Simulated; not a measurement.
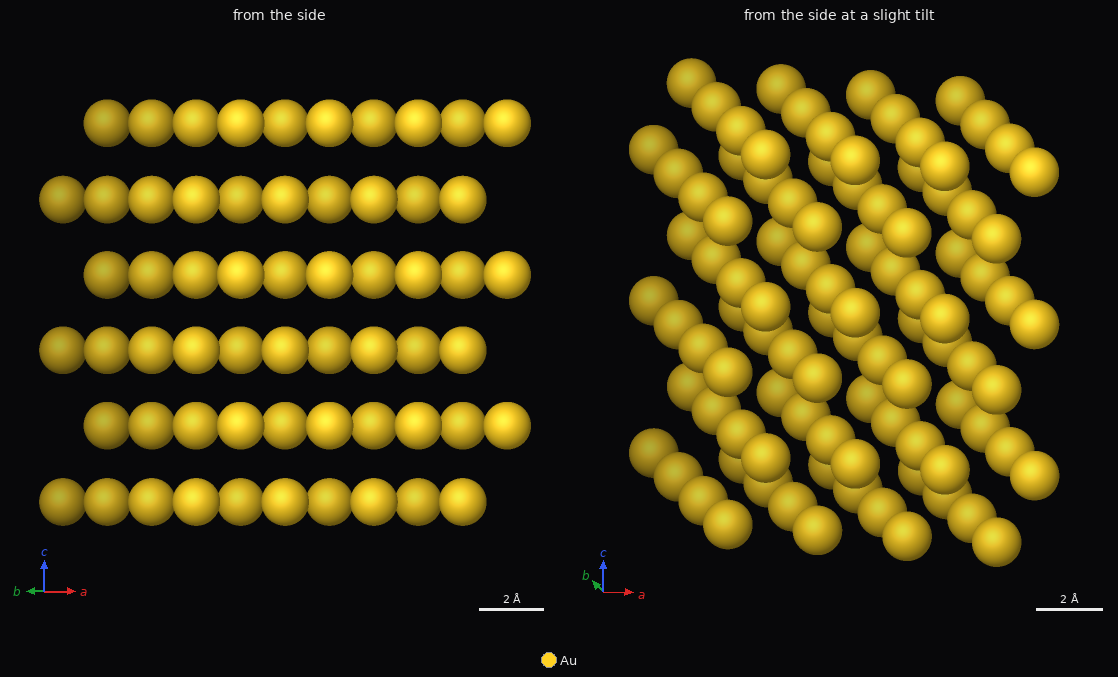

A spheres-only picture of a periodic slab, seen from the side and from the side at a slight tilt. The surface normal points up in side views; the vacuum is left out. 4×4 cells are drawn in the plane, with atoms at the edges repeated.

The cell holds 6 Au. The slab was cut from bulk Au (Cmcm).

Question: What height do the atoms span?

Answer: About 12 Å from the lowest to the highest atom.

Question: What is the stacking of atomic planes, top to bottom?

Answer: Six planes: Au / Au / Au / Au / Au / Au.

Question: Along which plane was the crystal cut?

Answer: (0 0 1).

Calculation details: unnamed code, DFT PBEsol, scalar-relativistic, plane waves, PAW; a cutoff energy of 420 eV, 14×14×1 k-mesh, Gaussian smearing of 0.1 eV, no spin polarisation.

Question: How large is the work function at the top and at the bottom?

Answer: 5.28 eV on both faces.

The model was built from a structure based on an entry of the Materials Project, from which, or from its relaxed cell, a slab was cut. The atoms were relaxed in a fixed cell with DFT PBEsol, scalar-relativistic, plane waves, PAW.

The PBEsol relaxation behind this (6 atoms in its input) took 11 min of wall time on one thread of Arm Neoverse N1, with a peak memory of 0.75 GiB. Launch command: `dft run input.yaml --threads 1 --pin off --max-ram 2560MiB --backend cpu --events-out ev --progress --plain --runs-dir out`. The host was shared, so the time is rough. The program was a development build.
